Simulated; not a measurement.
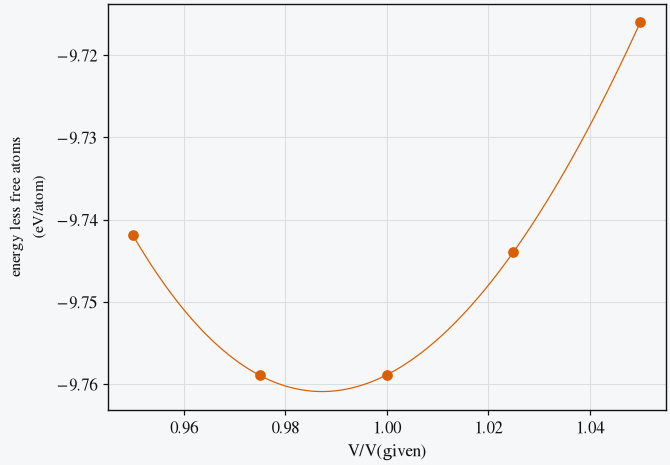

The picture above shows the energy less free atoms against V/V(given).

How it was computed, with an electronic-structure code: periodic Kohn-Sham DFT of a crystal at fixed atoms, scaled to the stated factor times the given cell; pressure positive in compression, energy less spherical unpolarised free atoms. Level: PBE.

### For which of these solids was it computed?
A. YbN, F-43m (No. 216), 17.4 Å³/atom
B. Ti, Pm-3m (No. 221), 18.4 Å³/atom
C. InRh, Pm-3m (No. 221), 16.3 Å³/atom
D. TaRu, Pm-3m (No. 221), 16.2 Å³/atom

D, TaRu: energy less free atoms from −9.7589 eV/atom to −9.7160 eV/atom, V0 15.98 Å³/atom, B0 249 GPa. The others give: YbN, energy less free atoms from −5.9037 eV/atom to −5.8825 eV/atom, V0 17.37 Å³/atom, B0 99.1 GPa; InRh, energy less free atoms from −5.2989 eV/atom to −5.2136 eV/atom, V0 16.97 Å³/atom, B0 149 GPa; Ti, energy less free atoms from −5.8790 eV/atom to −5.8672 eV/atom, V0 18.41 Å³/atom, B0 76.5 GPa.

For TaRu, limits of the calculation: no spin-orbit coupling on heavy atoms.

For YbN, limits of the calculation: no spin-orbit coupling on heavy atoms; open f shell, the state may not be the lowest.

Cost: 20 timed runs behind this took 2.1 to 45 s of wall time each (median 30 s), on one thread (processor not recorded). The program was a development build.
